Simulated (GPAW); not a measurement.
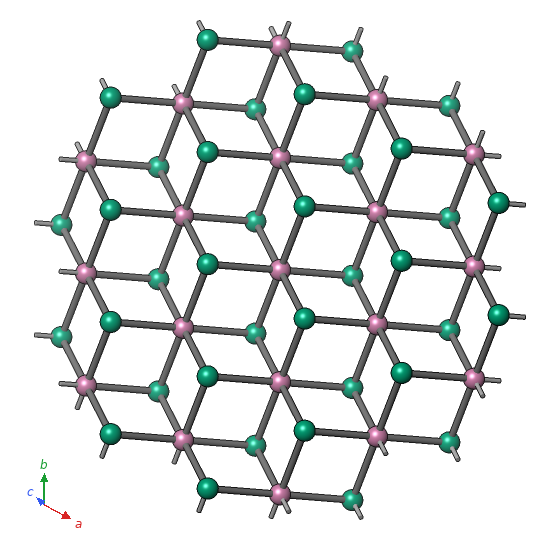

A cut-out of a periodic net derived from a crystal structure. Nodes are coloured by topological kind. One layer is drawn. Edges to nodes outside the piece are drawn as stubs.

> Classify the net: periodicity, connectivity, name.

A binodal (3,6)-connected, two-periodic (layers) net. It is the kgd net, known from the layers of CdI2 (1T type).

> Give point symbol and coordination sequence of each kind of node.

3-connected node: 4^3, sequence 3, 12, 9, 24; 6-connected node: 4^6.6^6.8^3, sequence 6, 6, 18, 12.

Origin of the net. System NbTe₂ (space group P-3m1, No. 164); source of the atomic positions: a cell listed in the Materials Project, as set up for an electronic-structure calculation. Bonds are taken as Nb–Te below 3.2 Å. Simplification: prune 0- and 1-connected atoms, fold 2-connected ones into links. Te is a 3-connected node; Nb is a 6-connected node, in the ratio 2:1.

Run time: the PBE single point behind this (3 atoms in its input) took 46 s on one thread of Arm Neoverse V2. The host was shared, so the time is rough.
